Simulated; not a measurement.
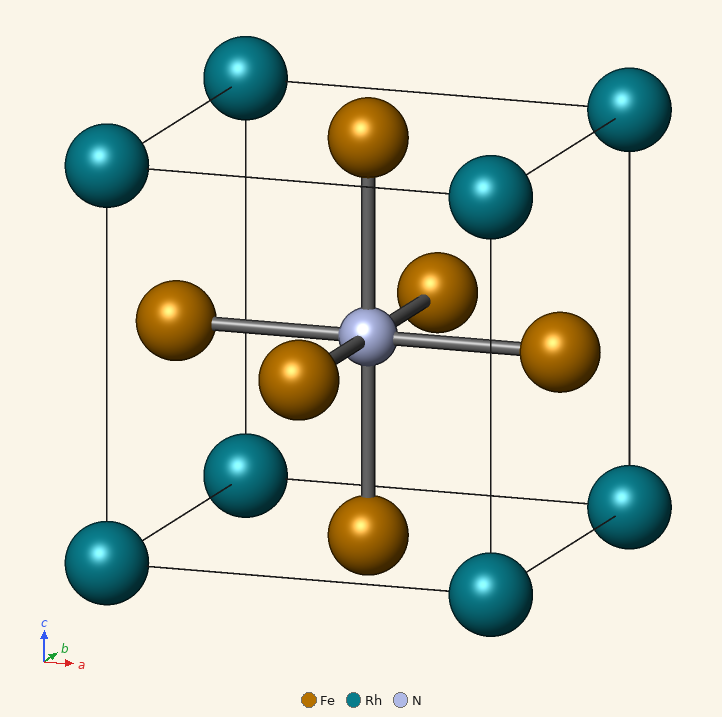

Drawn in the ball-and-stick manner and seen slightly off an axis. The lines enclose the conventional unit cell; boundary atoms appear with their images.

Connected in the drawing: Fe–N up to 2.35 Å (cut-off distances).

> Which compound is drawn?

Fe3RhN. The cell holds 3 Fe, 1 Rh, 1 N, counting shared atoms by their share.

> What lattice type does the structure have?

Primitive cubic.

> Identify the structure type.

Cubic antiperovskite.

> Is the bonded network molecular, chain-like, layered or three-dimensional?

The bonds build a three-dimensional framework; Rh atoms stand without bonds in the drawing.

Origin of the cell: a structure listed in the Materials Project. Earlier steps of the study, as a rule a relaxation of our own, may have changed the cell and positions, so they can lie some per cent off the listed ones. It was run through an electronic-structure code as a DFT input.

At this level of theory the run's own cell isn't at rest (compressed, at 17 GPa), so its distances can differ from those at equilibrium, the more so the softer the solid.

The PBE single point behind this (5 atoms in its input) took 26 s (wall time) on one thread of AMD EPYC 7B13 (Zen 3), with a peak memory of 0.54 GiB. Launch command: `dft run input.yaml --threads 1 --pin off --max-ram 2560MiB --backend cpu --events-out ev --progress --plain --runs-dir out`. The host was shared, and the program was a development build.
